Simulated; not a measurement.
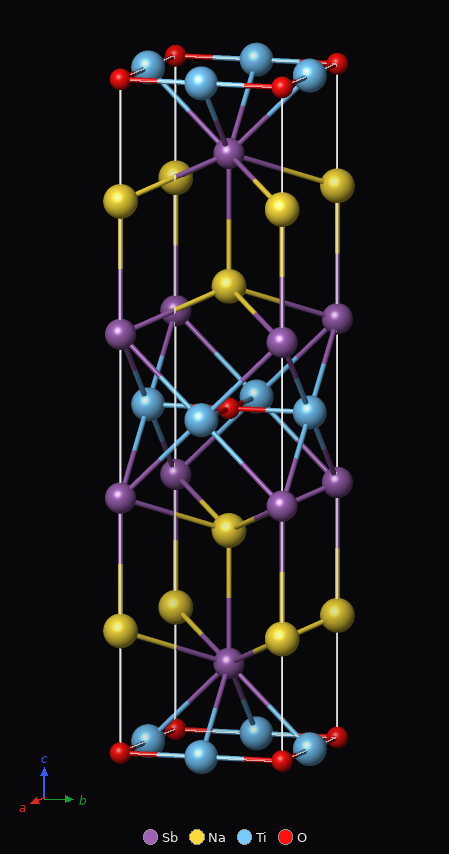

A ball-and-stick picture of a crystal structure, seen slightly off an axis. The conventional unit cell is drawn as a box. Cell: a = 4.18 Å, b = 4.18 Å, c = 16.66 Å, α = 90.00°, β = 90.00°, γ = 90.00°.

This is a structure as deposited in the Crystallography Open Database, scaled to 101.8 % of the listed volume, not relaxed. It was the input of a calculation with the program.

### Explain the picture.

The compound is Na₂Ti₂Sb₂O. The lattice is body-centred tetragonal and the space group I4/mmm (No. 139). The cell comprises 2 formula units: 4 Na, 4 Ti, 4 Sb, 2 O. Sb bonds to five Na and four Ti (about 3.1 to 3.3 Å to Na, 2.9 Å to Ti). Each Na is bonded to five Sb at about 3.1 to 3.3 Å. Ti bonds to four Sb and two O in a distorted octahedral arrangement (about 2.9 Å to Sb, 2.1 Å to O). About every O there are four Ti in a square planar arrangement at about 2.1 Å. Some metal-metal contacts may not be counted. With all bonds counted the structure is a three-dimensional framework. Leaving out the bonds to Na, what remains is Ti2Sb2O layers parallel to (001).

Computational set-up: DFT, PAW plane waves, PBE+U, a 420 eV plane-wave basis, k-points about 0.35 Å⁻¹ apart, Fermi-Dirac smearing of 0.1 eV, U_eff = 2.06 eV on Ti d, U_eff = 3.01 eV on O p, collinear spins.

### Which atoms carry magnetic moments in this run, and how do they order?

The state reached has parallel main moments. Sizes: Ti 0.7 μB; net moment 2.0 μB in the run's cell of 7 atoms.

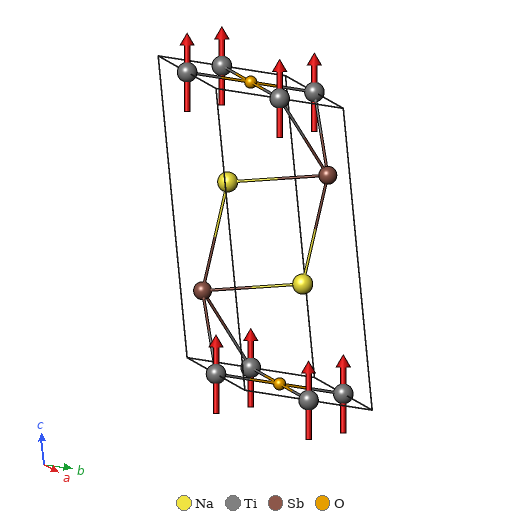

Site moments above 0.25 μB as arrows, small induced ones on non-metal atoms left out (red along the largest or up, blue against, purple across). The run's cell of 7 atoms is drawn in a reduced setting, so axes and origin can differ from the first picture.

### Classify it as metallic or gapped, with the value.

No gap: in this calculation bands cross the Fermi level.

### What does a Bader analysis give?

Na +0.80 e; Ti +1.39 e; Sb -1.45 e; O -1.48 e.

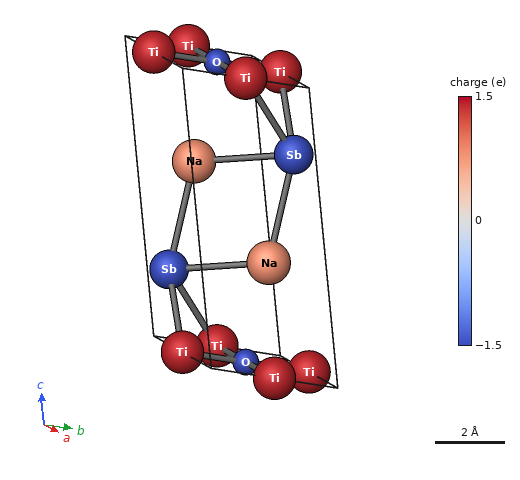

The atoms coloured by those charges. The run's cell of 7 atoms is drawn in a reduced setting, so axes and origin can differ from the first picture.

### Is this an equilibrium geometry for the method given?

No. The largest force is 0.04 eV/Å, on Na. The pressure is 2.3 GPa, so the cell would expand. The stress isn't hydrostatic: its largest component is 3.2 GPa in size.

Run time: the run behind this (7 atoms in its input) took 6.6 min of wall time on one thread of Arm Neoverse V2. The command was `dft run input.yaml --threads 1 --pin off --max-ram 2560MiB --backend cpu --events-out ev --progress --plain --runs-dir out`. The host was shared, so the time is rough. The program was a development build.
